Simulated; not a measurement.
# From Si to Mn

System: Si (Im-3m, 1 atom in the cell).
Method of the first run: DFT PBEsol, scalar-relativistic, plane waves, PAW, no spin polarisation.
System of the second run: Mn (Im-3m, 1 atom in the cell).

On the first run: The structure was made by swapping elements on the sites of another compound; it need not be a known phase. On the second run: The structure was made by swapping elements on the sites of another compound; it need not be a known phase. It belongs to a series of runs on one base structure; here: Ti -> Mn on all its sites, cell and atoms relaxed. Text and figures count atoms from 1; the logs count them from 0 in places.

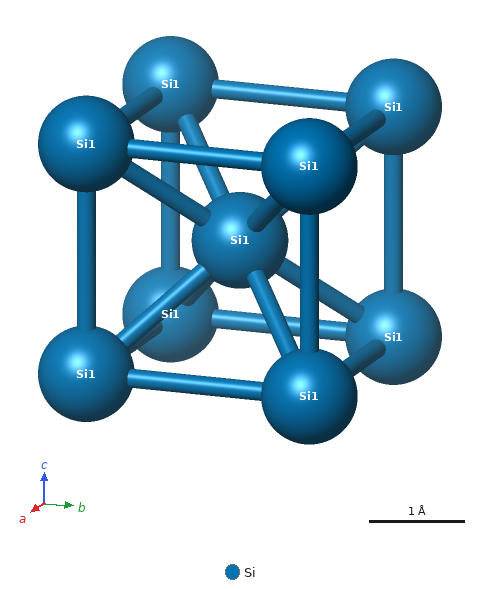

Fig. 1: The starting structure (ball-and-stick view of the cell 2 times as large as that of the calculation, set on its symmetry axes, seen slightly off an axis; atoms are numbered from 1 in the order of the input).

**Input, the first run**
```yaml
crystal:
  lattice:
    - [-1.2548741841, 1.2548741841, 1.2548741841]
    - [1.2548741841, -1.2548741841, 1.2548741841]
    - [1.2548741841, 1.2548741841, -1.2548741841]
  atoms:
    - { symbol: Si, position: [0.0, 0.0, 0.0] }
basis:
  ecutwfc: 420
kpoints:
  mp_grid: { grid: [10, 10, 10] }
hamiltonian:
  xc: pbesol
scf:
  occupations: { method: gaussian, width: 0.1 }
output:
  forces: true
  stress: true
  eigenvalues: true
relax:
  adjacent_minimum: "off"
  f_tol: 0.05
  max_steps: 60
  cell: { stress_tol: 0.5 }
```

Command:
```bash
dft run input.yaml --threads 1 --pin off --max-ram 2560MiB --backend cpu --events-out ev --progress --plain --runs-dir out
```

Hardware: 1 thread of Arm Neoverse V2, 24 GiB of memory available, shared host.

**Output, shortened to warnings, some set-up lines, iterations and results (the first run)**
```
Basis set: ecut = 420 eV, 141 PW (Γ), exchange–correlation on 30×30×30 points (8 copies of the dense FFT grid, shifted against one another)
Symmetry: 48 space group operations
k-points: 47 of 1000
Initial density: superposition of atomic densities (neutral atoms: chi_scale 0, normalization atom), corrected by the library's trained network
[...]
SCF iter   1: F=—  HF=-618.649315 eV  |F-HF|=—  |Δ(HF+E_count)|=         —  Δρ=1.05e-2  dr2=4.88e-3  ethr=1.77e-3  ⟨swp⟩=5.8  Hψ=2804  notcnv=0
SCF iter   2: F=—  HF=-618.648301 eV  |F-HF|=—  |Δ(HF+E_count)|=   1.01e-3  Δρ=4.75e-3  dr2=9.81e-4  ethr=1.22e-4  ⟨swp⟩=1.1  Hψ=665  notcnv=0  defer=1
SCF iter   3: F=—  HF=-618.648077 eV  |F-HF|=—  |Δ(HF+E_count)|=   2.23e-4  Δρ=1.42e-4  dr2=3.65e-7  ethr=2.45e-5  ⟨swp⟩=1.2  Hψ=279  notcnv=0  defer=1
SCF iter   4: F=—  HF=-618.648091 eV  |F-HF|=—  |Δ(HF+E_count)|=   1.33e-5  Δρ=1.41e-5  dr2=3.36e-9  ethr=9.13e-9  ⟨swp⟩=2.1  Hψ=363  notcnv=0  defer=1
SCF iter   5: F=-618.648091 eV  HF=-618.648091 eV  |F-HF|=6.93e-12  |Δ(HF+E_count)|=   2.99e-9  Δρ=7.61e-7  dr2=2.34e-11  ethr=8.39e-11  ⟨swp⟩=1.0  Hψ=271  notcnv=0  defer=1
[... 47 lines ...]
relax step   8: F+E_penalty+E_count = -621.09897183 eV  Δ(F+E_penalty+E_count) = -3.891e-4 eV  max|allowed force component| = 0.000e0 eV/Å  Δτ_max = 0.0000 Å  P = +0.017 GPa  …
SCF iter   1: F=—  HF=-621.098999 eV  |F-HF|=—  |Δ(HF+E_count)|=         —  Δρ=9.95e-6  dr2=1.46e-9  ethr=2.30e-8  ⟨swp⟩=3.1  Hψ=3540  notcnv=0
SCF iter   2: F=-621.098996 eV  HF=-621.098996 eV  |F-HF|=2.49e-10  |Δ(HF+E_count)|=   2.79e-6  Δρ=5.11e-6  dr2=4.24e-10  ethr=2.50e-11  ⟨swp⟩=2.7  Hψ=1231  notcnv=0
SCF 9 converged in 2 iterations: F = -621.098996 eV  dr2 = 4.24e-10
relax step   9: F+E_penalty+E_count = -621.09899581 eV  Δ(F+E_penalty+E_count) = -2.398e-5 eV  max|allowed force component| = 0.000e0 eV/Å  Δτ_max = 0.0000 Å  P = +0.019 GPa  …
basis re-selected at this cell: Δ(F+E_penalty+E_count) = -2.398e-5 eV, ΔP = +0.001 GPa vs the last step (what re-selecting the basis moved, of the pressure what is left beyond the Pulay correction that the steps carried, after the strain that the cell walked since its last selection, with what the …
SCF converged after 2 iterations
Free energy (F): -621.098996 eV
Harris-Foulkes:  -621.098996 eV  (|F-HF|=2.49e-10)
Internal energy: -621.096456 eV  (E = F + TS)
E sigma→0 (E₀):  -621.097726 eV
Entropy (-TS):   -0.002540 eV (-2.540 meV/atom)
Fermi energy:    10.765709 eV
--- Per-component energies (eV) ---
  E_band       = 20.522797
  E_kinetic    = 41.379060
  E_local      = 3.082974  (includes V_loc(G=0)·N_el)
  E_nonlocal   = 25.503369
  E_hartree    = 0.359506
  E_xc         = -55.833369
  E_vxc        = -48.278180  (∫ρ·V_xc dr)
  E_paw        = -498.312828  (= ΣΔE_a)
  E_vpaw       = -1.883450  (= ΣTr[D̂ρ^β])
  E_aug_tail   = 0.000007  (compensation charges beyond the density's cutoff)
  E_ewald      = -137.306734
  E_core_change = 0.031561  (= ΣΔE_core)
  E_smearing   = -0.002540  (= −TS)
  E_closure    = 0.000000  (closes the sum)
  Σ components = -621.098996   (vs F -621.098996, Δ=0.00e0)
--- Forces (eV/Å), atoms counted from 1 ---
  atom   1  Si     0.00000000    -0.00000000     0.00000000
  max |Σ_I F_I| component: 1.27e-31 eV/Å
--- Stress (GPa, compression-positive) ---
        0.018761      -0.000000      -0.000000
        0.000000       0.018761       0.000000
       -0.000000      -0.000000       0.018761
  P = ⅓ Tr σ = 0.0188 GPa (0.188 kbar)
--- Relaxed structure (7 steps of the walk, 7 accepted, 2 SCFs on fresh bases) ---
  F+E_penalty+E_count = -621.09899581 eV   max|allowed force component| = 0.000e0 eV/Å   (the final SCF, on the basis selected at the relaxed cell)
  cell:  # Å, volume = 14.2315 Å³
    - [-1.5266162064686934, 1.5266162064686934, 1.5266162064686934]
    - [1.5266162064686934, -1.5266162064686934, 1.5266162064686934]
    - [1.5266162064686934, 1.5266162064686934, -1.5266162064686934]
  atoms:
    - { symbol: Si, position: [0.0, 0.0, 0.0] }
```

The input of the second run differs as follows (lines with − go, lines with + come):
```diff
-    - [-1.2548741841, 1.2548741841, 1.2548741841]
-    - [1.2548741841, -1.2548741841, 1.2548741841]
-    - [1.2548741841, 1.2548741841, -1.2548741841]
+    - [-1.4576193891, 1.4576193891, 1.4576193891]
+    - [1.4576193891, -1.4576193891, 1.4576193891]
+    - [1.4576193891, 1.4576193891, -1.4576193891]
-    - { symbol: Si, position: [0.0, 0.0, 0.0] }
+    - { symbol: Mn, position: [0.0, 0.0, 0.0], spin: 1.11 }
+  populations: true
+magnetization:
+  spin_polarized: true
```

How does the second run compare with the first run?

The total energies belong to different systems, so their difference says nothing on which is more stable or more accurate. The volume per atom goes from 14.23 to 10.43 Å³. With spin allowed, the absolute moment of the cell comes to 0.46 μB. The SCF takes 45 iterations over all geometry steps against 39. On the same kind of shared host the second run took about 2.3 times as long. The two runs start from different initial densities, which also moves the count.

**Output, shortened to warnings, some set-up lines, iterations and results (the second run)**
```
Basis set: ecut = 420 eV, 225 PW (Γ), exchange–correlation on 36×36×36 points (8 copies of the dense FFT grid, shifted against one another)
Symmetry: 48 space group operations
k-points: 47 of 1000
Initial density: superposition of atomic densities (chi_scale 0.1, normalization cell)
[...]
SCF iter   1: F=—  HF=-3869.273320 eV  |F-HF|=—  |Δ(HF+E_count)|=         —  Δρ=9.02e-2 (↑8.97e-2 ↓9.02e-2)  dr2=2.90e0  dr2_m=5.19e-3  M=0.993 μB ∫|m|=0.997 μB  β_m=0.30  …
SCF iter   2: F=—  HF=-3867.855023 eV  |F-HF|=—  |Δ(HF+E_count)|=    1.42e0  Δρ=2.81e-2 (↑2.81e-2 ↓1.70e-2)  dr2=4.70e-2  dr2_m=2.45e-2  M=1.073 μB ∫|m|=1.083 μB  β_m=0.29  …
SCF iter   3: F=—  HF=-3868.927047 eV  |F-HF|=—  |Δ(HF+E_count)|=         —  Δρ=2.51e-1 (↑2.51e-1 ↓2.21e-1)  dr2=1.39e-1  dr2_m=6.31e0  M=-1.063 μB ∫|m|=1.078 μB  β_m=1.00  …
SCF iter   4: F=—  HF=-3868.844954 eV  |F-HF|=—  |Δ(HF+E_count)|=   8.21e-2  Δρ=1.11e-1 (↑5.16e-2 ↓1.11e-1)  dr2=2.29e0  dr2_m=1.11e-1  M=-1.282 μB ∫|m|=1.305 μB  β_m=0.29  …
SCF iter   5: F=—  HF=-3868.407624 eV  |F-HF|=—  |Δ(HF+E_count)|=   4.37e-1  Δρ=5.90e-3 (↑5.90e-3 ↓5.15e-3)  dr2=4.24e-3  dr2_m=9.90e-5  M=-1.112 μB ∫|m|=1.144 μB  β_m=0.28  …
[... 45 lines ...]
SCF iter   6: F=—  HF=-3868.658655 eV  |F-HF|=—  |Δ(HF+E_count)|=   9.25e-8  Δρ=3.32e-6 (↑2.20e-6 ↓3.32e-6)  dr2=2.24e-9  dr2_m=3.53e-11  M=-0.448 μB ∫|m|=0.456 μB  β_m=0.93  …
SCF iter   7: F=—  HF=-3868.658655 eV  |F-HF|=—  |Δ(HF+E_count)|=   5.84e-9  Δρ=3.47e-7 (↑1.52e-7 ↓3.47e-7)  dr2=1.78e-11  dr2_m=1.06e-12  M=-0.448 μB ∫|m|=0.456 μB  β_m=0.97 …
SCF iter   8: F=-3868.658655 eV  HF=-3868.658655 eV  |F-HF|=1.09e-11  |Δ(HF+E_count)|=  4.14e-11  Δρ=2.27e-7 (↑1.71e-7 ↓2.27e-7)  dr2=1.17e-11  dr2_m=8.24e-14  M=-0.448 μB …
SCF 5 converged in 8 iterations: F = -3868.658655 eV  dr2 = 1.17e-11
relax step   5: F+E_penalty+E_count = -3868.65865513 eV  Δ(F+E_penalty+E_count) = +4.256e-4 eV  max|allowed force component| = 0.000e0 eV/Å  Δτ_max = 0.0000 Å  P = -0.031 GPa …
basis re-selected at this cell: Δ(F+E_penalty+E_count) = +4.256e-4 eV, ΔP = +0.008 GPa vs the last step (what re-selecting the basis moved, of the pressure what is left beyond the Pulay correction that the steps carried, after the strain that the cell walked since its last selection, with what the …
SCF converged after 8 iterations
Magnetization: -0.4476 μB (7.2762 up, 7.7238 down)
Absolute magnetization: 0.4556 μB (∫|ρ↑−ρ↓|, with the PAW one-centre terms)
Spin contamination: 0.0017 ħ² per cell (⟨S²⟩ above its minimum at these occupations)
Per-site moments (μB) at R_I (Å): [(-0.4423139314248892, 0.9832387830025474)]
Free energy (F): -3868.658655 eV
Harris-Foulkes:  -3868.658655 eV  (|F-HF|=1.09e-11)
Internal energy: -3868.651433 eV  (E = F + TS)
E sigma→0 (E₀):  -3868.655044 eV
Entropy (-TS):   -0.007222 eV (-7.222 meV/atom)
Fermi energy:    21.256725 eV
--- Per-component energies (eV) ---
  E_band       = -148.059939
  E_kinetic    = 309.341109
  E_local      = -1528.889689  (includes V_loc(G=0)·N_el)
  E_nonlocal   = 237.694263
  E_hartree    = 636.834288
  E_xc         = -115.571285
  E_vxc        = -148.694460  (∫ρ·V_xc dr)
  E_paw        = -1266.277328  (= ΣΔE_a)
  E_vpaw       = -291.179903  (= ΣTr[D̂ρ^β])
  E_aug_tail   = -0.000010  (compensation charges beyond the density's cutoff)
  E_ewald      = -2141.952432
  E_core_change = 0.169650  (= ΣΔE_core)
  E_smearing   = -0.007222  (= −TS)
  E_closure    = 0.000000  (closes the sum)
  Σ components = -3868.658655   (vs F -3868.658655, Δ=0.00e0)
--- Forces (eV/Å), atoms counted from 1 ---
  atom   1  Mn    -0.00000000     0.00000000     0.00000000
  max |Σ_I F_I| component: 6.98e-32 eV/Å
--- Stress (GPa, compression-positive) ---
       -0.030827      -0.000000       0.000000
        0.000000      -0.030827      -0.000000
        0.000000      -0.000000      -0.030827
  P = ⅓ Tr σ = -0.0308 GPa (-0.308 kbar)
--- Relaxed structure (4 steps of the walk, 4 accepted, 1 SCFs on fresh bases) ---
  F+E_penalty+E_count = -3868.65865513 eV   max|allowed force component| = 0.000e0 eV/Å   (the final SCF, on the basis selected at the relaxed cell)
[...]
```

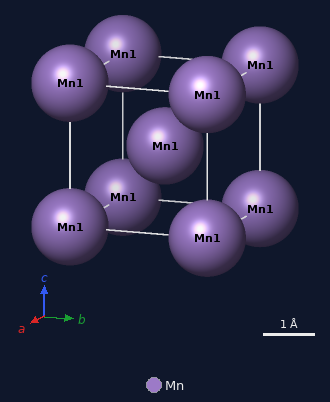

Fig. 2: The input structure of the second run (spheres-only view of the cell 2 times as large as that of the calculation, set on its symmetry axes, seen slightly off an axis; atoms are numbered from 1 in the order of the input).

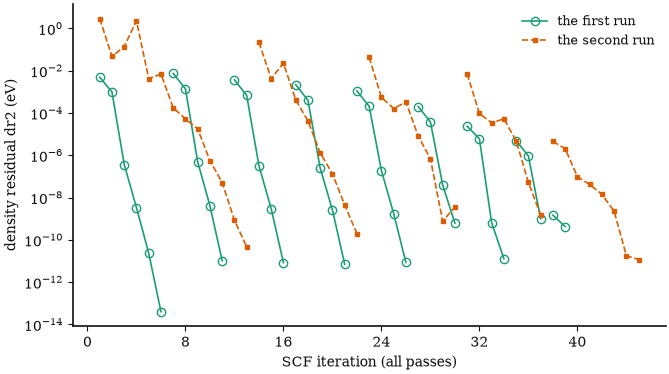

Fig. 3: Convergence of the two runs: density residual dr2 against the SCF iteration. A break in a curve parts two SCF passes. The first run takes 39 iterations in all, and the second run takes 45.

**The two runs side by side**

| quantity | the first run | the second run |
| --- | --- | --- |
| outcome | converged | converged |
| free energy per atom (eV) | −621.0990 | −3868.6587 |
| energy per atom, smearing taken to zero (eV) | −621.0977 | −3868.6550 |
| gap on the mesh (eV) | 0.00 | 0.00 |
| pressure (GPa) | 0.02 | −0.03 |
| volume per atom (Å³) | 14.23 | 10.43 |
| largest force (eV/Å) | 0.000 | 0.000 |
| SCF iterations | 39 | 45 |
| irreducible k-points | 47 | 47 |
| net moment of the cell (μB) | – | −0.45 |
| absolute moment of the cell (μB) | – | 0.46 |
| wall time (shared host) | 2.8 s | 6.5 s |
